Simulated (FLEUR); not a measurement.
**Energy of Si along an even scaling of the cell**

System: Si (Fd-3m, 2 atoms in the cell).
Method: Kohn-Sham DFT of a periodic cell, WC, all-electron, no spin polarisation (FLEUR MaX-R8.1 (patched build s14)).

The 5 runs differ only in the geometry, by an even scaling of the cell at fixed fractional positions. The structure derives from a Materials Project entry.

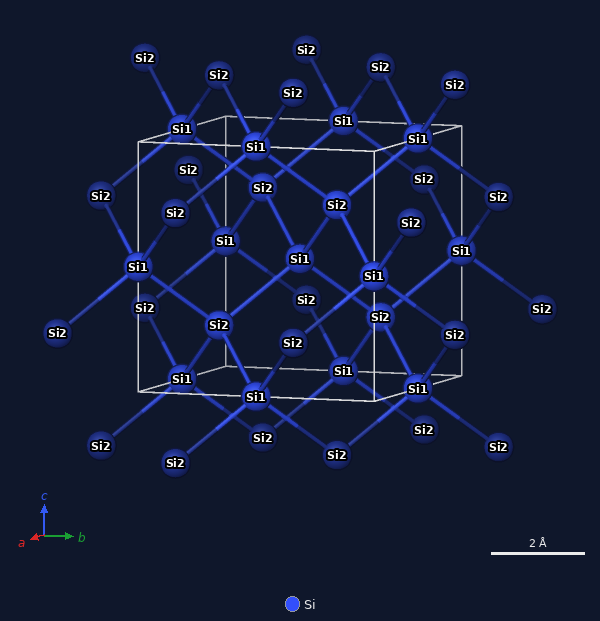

Figure 1. The structure of run 3 (ball-and-stick view of the cell 4 times as large as that of the calculation, set on its symmetry axes, seen slightly off an axis; neighbours outside the cell are drawn fainter; atoms are numbered from 1 in the order of the input).

### Input of run 3
```
<?xml version="1.0" encoding="UTF-8" standalone="no"?>
<fleurInput fleurInputVersion="0.39">
   <comment>
      Si                                                                                                  
   </comment>
   <calculationSetup>
      <cutoffs Kmax="4.15" Gmax="12.9" GmaxXC="12.9" numbands="0"/>
      <scfLoop itmax="60" minDistance="0.00001" maxIterBroyd="15" imix="Anderson" alpha="0.05" precondParam="0.0" spinf="2.0"/>
      <coreElectrons ctail="T" frcor="F" kcrel="0" coretail_lmax="0"/>
      <xcFunctional name="wc" relativisticCorrections="F"/>
      <magnetism jspins="1"/>
      <soc l_soc="F" theta="0.0" phi="0.0" spav="F"/>
      <expertModes spex="0" secvar="F"/>
      <geometryOptimization l_f="F" forcealpha="1.0" forcemix="BFGS" epsdisp="0.00001" epsforce="0.00001"/>
      <ldaU l_linMix="F" mixParam="0.05" spinf="1.0"/>
   </calculationSetup>
   <cell>
      <bzIntegration valenceElectrons="24.0" mode="hist" fermiSmearingEnergy="0.00183747">
         <kPointListSelection listName="default-1"/>
         <!-- k-points included here -->
         <xi:include xmlns:xi="http://www.w3.org/2001/XInclude" href="kpts.xml"> </xi:include>
      </bzIntegration>
      <!-- symmetry operations included here -->
      <xi:include xmlns:xi="http://www.w3.org/2001/XInclude" href="sym.xml"> </xi:include>
      <bulkLattice scale="1.0000000000">
         <bravaisMatrix>
            <row-1>    0.0000000000000000     5.1435532944025564     5.1435532944025564</row-1>
            <row-2>    5.1435532944025564     0.0000000000000000     5.1435532944025564</row-2>
            <row-3>    5.1435532944025564     5.1435532944025564     0.0000000000000000</row-3>
         </bravaisMatrix>
      </bulkLattice>
   </cell>
   <atomSpecies>
      <species name="Silicon (Si)" element="Si" atomicNumber="14">
         <mtSphere radius="2.0" gridPoints="681" logIncrement="0.017"/>
         <atomicCutoffs lmax="8" lnonsphr="6"/>
         <electronConfig flipSpins="F">
            <coreConfig>(1s1/2)</coreConfig>
            <valenceConfig>(2s1/2) (2p1/2) (2p3/2) (3s1/2) (3p1/2) (3p3/2)</valenceConfig>
            <stateOccupation state="(3p1/2)" spinUp="0.333333" spinDown="0.333333"/>
            <stateOccupation state="(3p3/2)" spinUp="0.666667" spinDown="0.666667"/>
         </electronConfig>
         <energyParameters s="3" p="3" d="3" f="4"/>
         <lo type="SCLO" l="0" n="2" eDeriv="0"/>
         <lo type="SCLO" l="1" n="2" eDeriv="0"/>
         <lo type="SCLO" l="2" n="3" eDeriv="2"/>
         <lo type="SCLO" l="3" n="4" eDeriv="2"/>
      </species>
   </atomSpecies>
   <atomGroups>
      <atomGroup species="Silicon (Si)">
         <relPos label="                   1">3.000/8.000 3.000/8.000 3.000/8.000</relPos>
         <relPos label="                   2">-3.000/8.000 -3.000/8.000 -3.000/8.000</relPos>
         <force calculate="T" relaxXYZ="TTT"/>
      </atomGroup>
   </atomGroups>
   <output dos="F" band="F" slice="F">
      <checks vchk="F" cdinf="F"/>
      <bandDOS minEnergy="-.5*Htr" maxEnergy="0.5*Htr" sigma="0.015" storeEVData="T"/>
      <vacuumDOS vacdos="F" integ="F" star="F" nstars="0" locx1="0.0" locy1="0.0" locx2="0.0" locy2="0.0" nstm="0" tworkf="0.0"/>
      <unfoldingBand unfoldBand="F" supercellX="1" supercellY="1" supercellZ="1"/>
      <plotting iplot="0" polar="F">
         <plot TwoD="T" vec1="  1.0  0.0  0.0" vec2="  0.0  1.0  0.0" vec3="  0.0  0.0  1.0" zero="  0.0  0.0  0.0" file="plot"/>
      </plotting>
      <chargeDensitySlicing numkpt="0" minEigenval="0.0" maxEigenval="0.0" nnne="0" pallst="F"/>
      <specialOutput eonly="F"/>
      <magneticCircularDichroism mcd="F" energyLo="-10.0" energyUp="0.0"/>
   </output>
  <!-- We include the file relax.xml here to enable relaxations (see documentation) -->
  <xi:include xmlns:xi="http://www.w3.org/2001/XInclude" href="relax.xml"> <xi:fallback/> </xi:include>
</fleurInput>
```

Command:
```bash
inpgen -f crystal.txt -profile fastHighL; fleur
```

Lattice vectors (Å) and fractional positions of run 3:
```
   0.000000    2.721851    2.721851
   2.721851    0.000000    2.721851
   2.721851    2.721851    0.000000
Si  0.500000  0.500000  0.500000
Si  0.750000  0.750000  0.750000
```

Run 4 has the same physical settings and fractional positions; its lattice vectors (Å) are:
```
   0.000000    2.757669    2.757669
   2.757669    0.000000    2.757669
   2.757669    2.757669    0.000000
```

### Results, with one run withheld

| run | volume per atom (Å³) | free energy per atom, from the lowest run given (meV) | gap on the mesh (eV) |
| --- | --- | --- | --- |
| 1 | 18.955 | 18.37 | 0.43 |
| 2 | 19.358 | 6.75 | 0.47 |
| 3 | 20.165 | 0.00 | 0.53 |
| 4 | 20.971 | ? | ? |
| 5 | 21.375 | 23.36 | 0.62 |

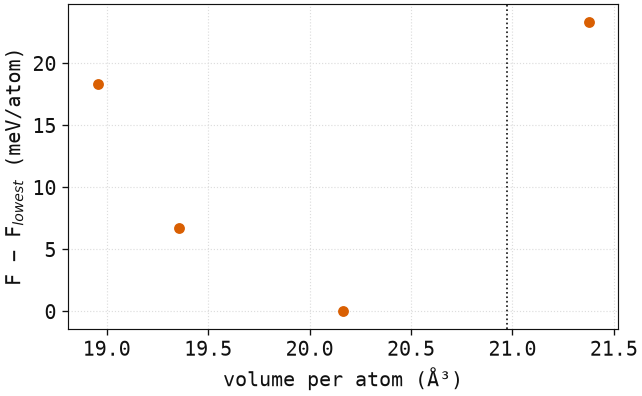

Figure 2. Free energy per atom of the runs given; the dotted line marks run 4.

Estimate the energy of run 4 from the others.

A quadratic polynomial in V^(−2/3) (the Birch–Murnaghan form), fitted to the 4 runs given, misses them by at most 0.03 meV per atom. With x = V^(−2/3) − 0.13605 Å⁻², it reads F = −0.10637 + 686.14 x + 7.1829e+05 x² (meV per atom). At run 4 it gives 11.65 meV per atom, and the run itself gives 11.70. The fit has its minimum at 20.033 Å³ per atom, where V d²F/dV² gives 93.9 GPa: the bulk modulus at this level, since symmetry fixes the shape and the positions. The gap on the mesh goes, without turning, from 0.43 eV in run 1 to 0.62 eV in run 5; run 4 has 0.59 eV. These are gaps of this functional on this mesh, which can miss the band edges; they aren't the measured gap.

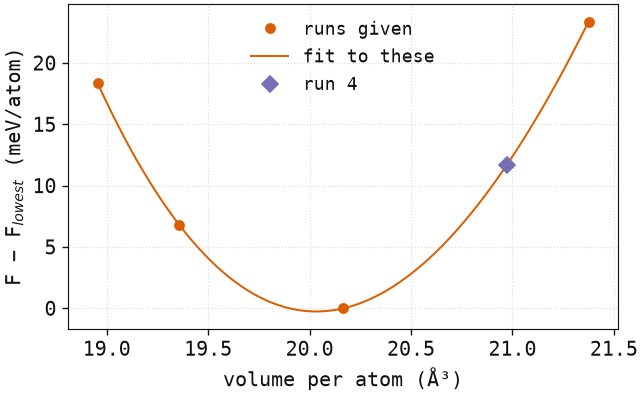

Figure 3. The fit and the withheld run.

### Output (run 4)
```
Welcome to FLEUR        (www.flapw.de)
      MaX-Release 8.1          (www.max-centre.eu)

 ========== k-point set info ==========
 Selected k-point list: default-1
 k-point list type: mesh
 8 x 8 x 8
 Number of k points: 29

 ------------Calculation Setup---------------------------
 Number of OMP-threads    :            1
 Number of basis functions:          416
 Approximate size of matrices (H+S) per k-point:         0.003 GB
 --------------------------------------------------------

 Iteration:     1   Distance:       7.25119010 me/bohr^3

 Iteration:     2   Distance:       6.84790076 me/bohr^3

 Iteration:     3   Distance:       0.80058215 me/bohr^3

 Iteration:     4   Distance:       0.57351801 me/bohr^3

 Iteration:     5   Distance:       0.23019575 me/bohr^3

 Iteration:     6   Distance:       0.03651217 me/bohr^3

 Iteration:     7   Distance:       0.01504933 me/bohr^3

 Iteration:     8   Distance:       0.00103348 me/bohr^3

 Iteration:     9   Distance:       0.00198507 me/bohr^3

 Iteration:    10   Distance:       0.00005250 me/bohr^3

 Iteration:    11   Distance:       0.00005075 me/bohr^3

 Iteration:    12   Distance:       0.00000344 me/bohr^3

 ********************************************************************
 Run finished successfully
 Stop message:
   all done
 ********************************************************************
```

Run times: 5 timed runs behind this (WC equation of state; inputs of 2 atoms) took 17 to 20 s of wall time each (median 19 s), on one thread of Intel Xeon Platinum 8259CL (Skylake/Cascade Lake). The hosts were shared with other jobs.
